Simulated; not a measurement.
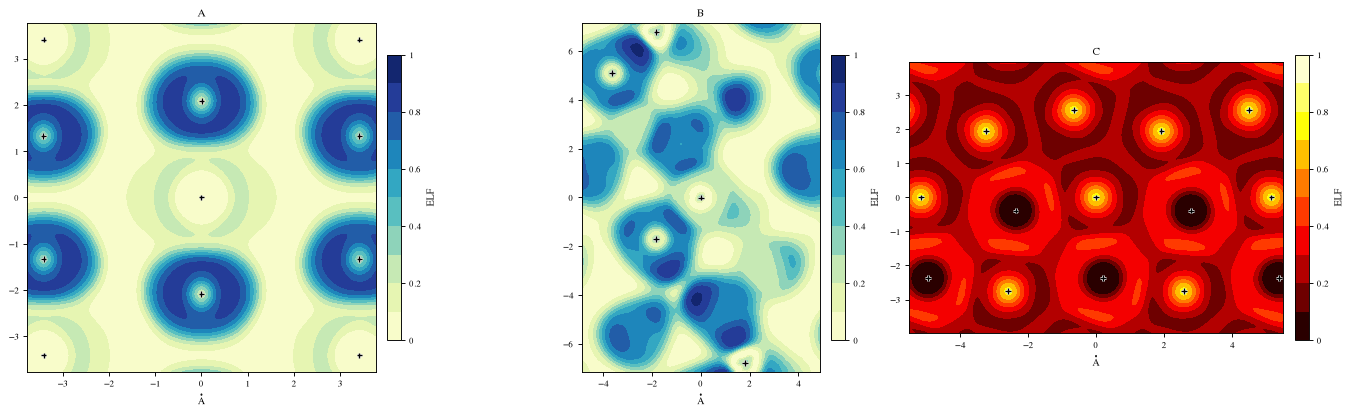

The ELF of 3 systems, each on a plane through atoms (crosses mark nuclei in the plane).

Computed with DFT PBE, scalar-relativistic, plane waves, PAW.

System 1: Ni₂Ge, the (010) plane of the conventional cell. Space group Pnma; a cell that goes back to a database of computed crystals (as listed there, or changed since), not necessarily the ambient phase; computed without spin polarisation.

```
Ni Ge
1.0
     5.15628    0.00000    0.00000
     0.00000    3.83509    0.00000
     0.00000    0.00000    7.27498
Ni Ge
8 4
Direct
  0.17093 0.75000 0.43966
  0.82907 0.25000 0.56034
  0.67093 0.75000 0.06034
  0.32907 0.25000 0.93966
  0.54358 0.75000 0.70725
  0.45642 0.25000 0.29275
  0.04358 0.75000 0.79275
  0.95642 0.25000 0.20725
  0.21189 0.75000 0.11332
  0.78811 0.25000 0.88668
  0.71189 0.75000 0.38668
  0.28811 0.25000 0.61332
```

System 2: Sn₇O₁₆ (cell charge −2, with a compensating background) (cell with a defect), the (001) plane of the calculation cell. 

```xyz
23
Lattice="-4.8272 -4.8272 0.0000 -4.8272 4.8272 0.0000 4.8272 0.0000 -6.4763" Properties=species:S:1:pos:R:3 pbc="T T T"
Sn   -2.4029   -2.4097   -4.9577
Sn   -2.4028   -2.4097   -1.6238
Sn   -2.4028    2.4175   -4.7661
Sn   -4.8165    0.0038   -3.2535
Sn    0.0107    0.0038   -6.4703
Sn    0.0107    0.0038   -3.2205
Sn    0.0107    0.0039   -0.0271
O    -3.9177    3.9321   -1.6237
O    -3.8754   -0.9382   -4.9100
O    -3.8763   -0.9370   -1.6238
O     0.9519   -0.9382   -4.8138
O    -0.8880    0.9027   -1.6238
O    -0.9304   -3.8814   -4.9100
O    -5.7567    0.9446   -1.6237
O    -0.9304    0.9458   -4.8138
O    -3.4013    1.4180   -3.3329
O     1.4260    1.4180   -6.3909
O    -3.3217   -3.3289   -3.2598
O    -3.3216    1.4983   -6.4641
O    -1.4046    3.4169   -3.3329
O    -1.4046   -1.4104   -6.3909
O    -1.4841   -1.4905   -3.2598
O    -1.4841    3.3367   -6.4641
```

System 3: AlGaAs₂, the (11̄0) plane of the calculation cell. Space group R3m; a cell that goes back to a database of computed crystals (as listed there, or changed since), not necessarily the ambient phase.

```
CELL_PARAMETERS angstrom
-4.05718 -4.68483 -6.62391
-2.02859 5.85604 -6.62391
6.08577 -1.17121 -6.62391
ATOMIC_POSITIONS crystal
Al 0.85741 0.42884 0.71455
Al 0.71455 0.85741 0.42884
Al 0.57169 0.28598 0.14312
Al 0.42884 0.71455 0.85741
Al 0.28598 0.14312 0.57169
Al 0.14312 0.57169 0.28598
Al 0.00027 0.00027 0.00027
Ga 0.35698 0.92841 0.21412
Ga 0.21412 0.35698 0.92841
Ga 0.07126 0.78555 0.64269
Ga 0.92841 0.21412 0.35698
Ga 0.78555 0.64269 0.07126
Ga 0.64269 0.07126 0.78555
Ga 0.49983 0.49983 0.49983
As 0.73250 0.30393 0.58965
As 0.58965 0.73250 0.30393
As 0.44679 0.16108 0.01822
As 0.30393 0.58965 0.73250
As 0.16108 0.01822 0.44679
As 0.01822 0.44679 0.16108
As 0.87536 0.87536 0.87536
As 0.23168 0.80311 0.08882
As 0.08882 0.23168 0.80311
As 0.94597 0.66025 0.51740
As 0.80311 0.08882 0.23168
As 0.66025 0.51740 0.94597
As 0.51740 0.94597 0.66025
As 0.37454 0.37454 0.37454
```

Which map belongs to which system?

Panel A is system 2, Sn₇O₁₆: the plane holds Sn and O. Sn–O (2.08 Å): the ELF peaks at about 0.85 in the valence shell of O, 0.6 Å from its nucleus, and is about 0.25 at the midpoint; no localised pair shows between them. Panel B is system 3, AlGaAs₂: the plane holds Al, Ga and As. Al–As (2.48 Å): the ELF peaks at about 0.95 between the atoms; localised, covalent bonding. Panel C is system 1, Ni₂Ge: the plane holds Ni and Ge. Ni–Ge (2.38 Å): the ELF is about 0.40 at the midpoint.

Wall time of the runs: PBE single point (28 atoms), 16 s; PBE relaxation (23 atoms), 87 s; PBE cell relaxation (12 atoms), 3.1 min. They ran on 4 threads of Arm Neoverse V2. Launch command of the longest: `dft run input.yaml --threads 4 --pin off --max-ram 9216MiB --backend cpu --events-out ev --progress --plain --runs-dir out`. The times give a sense of scale, and aren't a controlled comparison. The hosts were shared with other jobs. The program was a development build.
